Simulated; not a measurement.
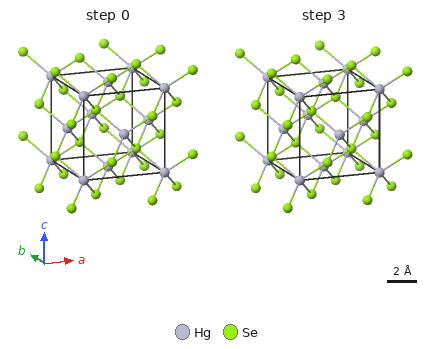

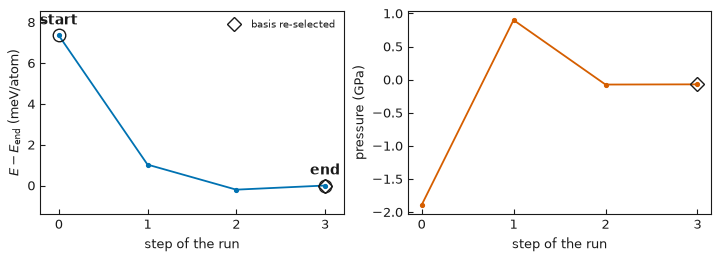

First and last geometry of a relaxation of a crystal of HgSe (a generated structure, set up in F-43m), with the history of the run. Style: ball-and-stick. Shown: the conventional cell (4 times the calculation's cell), slightly off an axis. Lengths and directions refer to the drawn axes.

Case: Te → Se on all its sites, cell and atoms relaxed.

Theory: DFT PBEsol, scalar-relativistic, plane waves, PAW.

The input:
```yaml
crystal:
  lattice:
    - [0.0, 3.1082927051, 3.1082927051]
    - [3.1082927051, 0.0, 3.1082927051]
    - [3.1082927051, 3.1082927051, 0.0]
  atoms:
    - { symbol: Hg, position: [0.0, 0.0, 0.0] }
    - { symbol: Se, position: [0.25, 0.25, 0.25] }
basis:
  ecutwfc: 420
kpoints:
  mp_grid: { grid: [12, 12, 12] }
hamiltonian:
  xc: pbesol
scf:
  occupations: { method: gaussian, width: 0.1 }
output:
  forces: true
  stress: true
  eigenvalues: true
relax:
  adjacent_minimum: "off"
  f_tol: 0.01
  max_steps: 60
  cell: { stress_tol: 0.1 }
```

Run as
```bash
dft run input.yaml --threads 2 --pin off --max-ram 5120MiB --backend cpu --events-out ev --progress --plain --runs-dir out
```

**What do the curves and the structures tell?**

It converged. After 2 accepted moves (3 points after the start) the energy has fallen by 7.4 meV per atom. All forces vanish by symmetry, so only the cell relaxes. Pressure: −1.89 GPa at the start and −0.07 GPa at the end. At 1 point the geometry stayed and the basis and grid were re-selected for the new cell (energy shift of 0.2 meV per atom at most each time). No atom moves by more than 0.005 Å relative to the cell. The drawn cell changes as follows: a = b = c 6.217 → 6.136 Å (−1.3 %); the volume changes by −3.9 %. Near-neighbour distances that change, for instance: Hg1–Se2 2.692 → 2.657 Å. The space group stays F-43m (No. 216). The run took 13 s on 2 threads of Oxide Virtual Turin-like Processor (Zen 5), on a shared host, peak memory 0.48 GiB.
